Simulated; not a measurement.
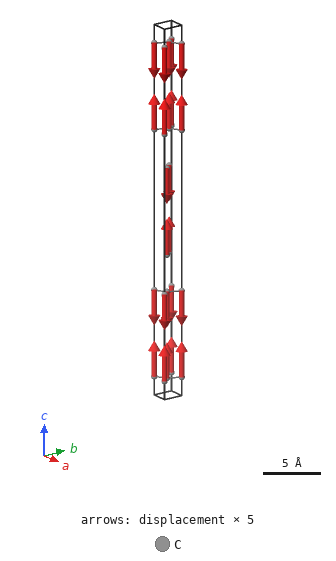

A relaxation of a crystal of C (set up in R-3m). The starting structure is drawn; red arrows show the displacements (the part carried along by the change of the cell is left out), 5 times their true length.

The picture is a ball-and-stick view of the conventional cell (3 times the calculation's cell), seen slightly off an axis. Lengths and directions refer to the drawn axes.

These are results of an electronic-structure code, DFT PBE+D3(BJ), scalar-relativistic, plane waves, PAW, not measurements. Set-up: plane-wave cutoff 420 eV; k-point mesh 18 × 18 × 18; occupations gaussian; smearing width 0.1 eV; no spin polarisation; cell and atoms relaxed; force threshold 0.005 eV/Å; at most 80 steps.

Question: Describe the change and its energy.

Answer: The largest moves relative to the cell, 0.65 Å, are those of C atoms. The drawn cell changes as follows: a = b 2.460 → 2.465 Å (+0.2 %), c 33.450 → 20.804 Å (−37.8 %); the volume changes by −37.6 %. The space group stays R-3m (No. 166). Over 18 accepted moves (24 points after the start) the energy falls by 97.8 meV per cell of the calculation. The largest force component goes from 0.19 to 0.00015 eV/Å. The pressure goes from 1.14 to −0.02 GPa. The line search rejected the trial step at point 17 of the run, counted from 0. The SCF was repeated 5 times at an unchanged geometry on a basis and grid sized afresh for the cell, which shifted the energy by 8.1 meV per cell of the calculation at most.
